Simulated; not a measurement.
# RbO: the cost of one run

Method: DFT LDA, scalar-relativistic, plane waves, PAW.

The COD entry's cell or inner coordinates are ideal or old and differ from later refinements, so a difference from it is no clean test against experiment.

## (1) The starting structure

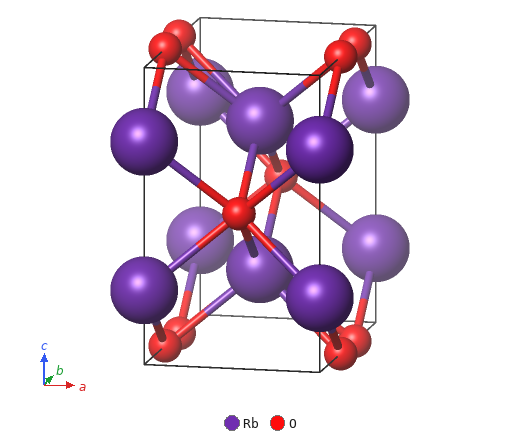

The starting structure, seen slightly off an axis (rubidium purple, oxygen red). Atoms on the faces are drawn again on the opposite ones. The cell drawn here is the conventional one.

As a file:

```
CELL_PARAMETERS angstrom
-2.10050 2.99150 3.53750
2.10050 -2.99150 3.53750
2.10050 2.99150 -3.53750
ATOMIC_POSITIONS crystal
Rb 0.25000 0.25000 0.00000
Rb 0.75000 0.75000 0.00000
O 0.62500 0.00000 0.62500
O 0.37500 0.00000 0.37500
```

Source of the structure: the Crystallography Open Database.

## (2) Quick check of gap, pressure and forces

Input file input.yaml:

```yaml
crystal:
  lattice:
    - [-2.1005, 2.9915, 3.5375]
    - [2.1005, -2.9915, 3.5375]
    - [2.1005, 2.9915, -3.5375]
  atoms:
    - { symbol: Rb, position: [0.25, 0.25, 0.0] }
    - { symbol: Rb, position: [0.75, 0.75, 0.0] }
    - { symbol: O, position: [0.625, 0.0, 0.625] }
    - { symbol: O, position: [0.375, 0.0, 0.375] }
basis:
  ecutwfc: 420
kpoints:
  mp_grid: { grid: [6, 6, 6] }
hamiltonian:
  xc: lda
scf:
  occupations: { method: gaussian, width: 0.1 }
output:
  forces: true
  stress: true
  eigenvalues: true
```

What time and memory should one allow on 1 thread of an Arm CPU, shared host?

About 4 s, with a peak of 0.33 GiB.
